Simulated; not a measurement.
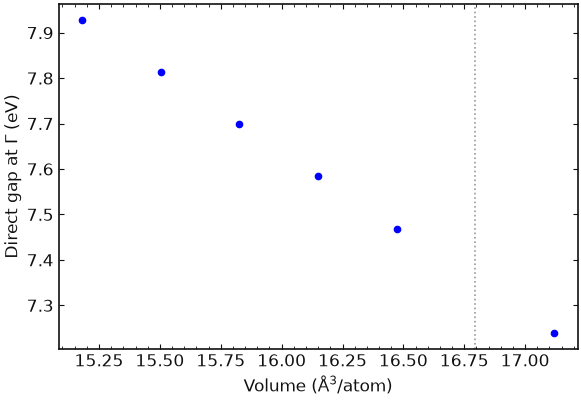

Direct gap at Γ. One run is left out (dotted line).

System: ScF3, space group Pm-3m, 4 atoms in the cell. The cell is scaled at fixed shape and fractional positions. Method: r2SCAN, all-electron LAPW, no spin polarisation, no spin-orbit coupling, 7×7×7 k mesh.

| volume | Γ (eV) | pressure (GPa) |
| --- | --- | --- |
| 15.18 Å³/atom | 7.93 | 8.6 |
| 15.50 Å³/atom | 7.81 | 5.9 |
| 15.83 Å³/atom | 7.70 | 3.5 |
| 16.15 Å³/atom | 7.58 | 1.3 |
| 16.47 Å³/atom | 7.47 | −0.7 |
| 17.12 Å³/atom | 7.24 | −4.1 |

Q: Estimate the values at 16.80 Å³/atom.

A: A fit through the other points against the logarithm of the volume gives 7.35 eV at Γ (a straight line). The run itself gives 7.35 eV, within 0.01 eV of the estimate.

Q: What is the deformation potential dE/d ln V?

A: A straight line against ln V has a slope of −5.7 eV at Γ.

The smallest gap over all k points computed is 7.43, 7.32, 7.20, 7.09, 6.98, 6.87 and 6.76 eV in turn; it lies up to 0.50 eV under the lowest value plotted. LDA, GGA and most meta-GGA functionals understate gaps. The lowest empty level at Γ is threefold here, not the s-like one. A mesh with an odd division misses points of the zone boundary, where a smaller gap can lie.

Time and hardware: 7 timed runs behind this (r2SCAN single point; inputs of 4 atoms) needed 15 to 17 s of wall time each (median 15 s), on 2 threads of Intel Xeon at 2.5 GHz (Skylake/Cascade Lake). Launch command: `dft run input.yaml --threads 2 --pin off --max-ram 8192MiB --backend cpu --events-out ev --progress --plain --runs-dir out`. The hosts were shared, so the times are rough. The program was a development build.
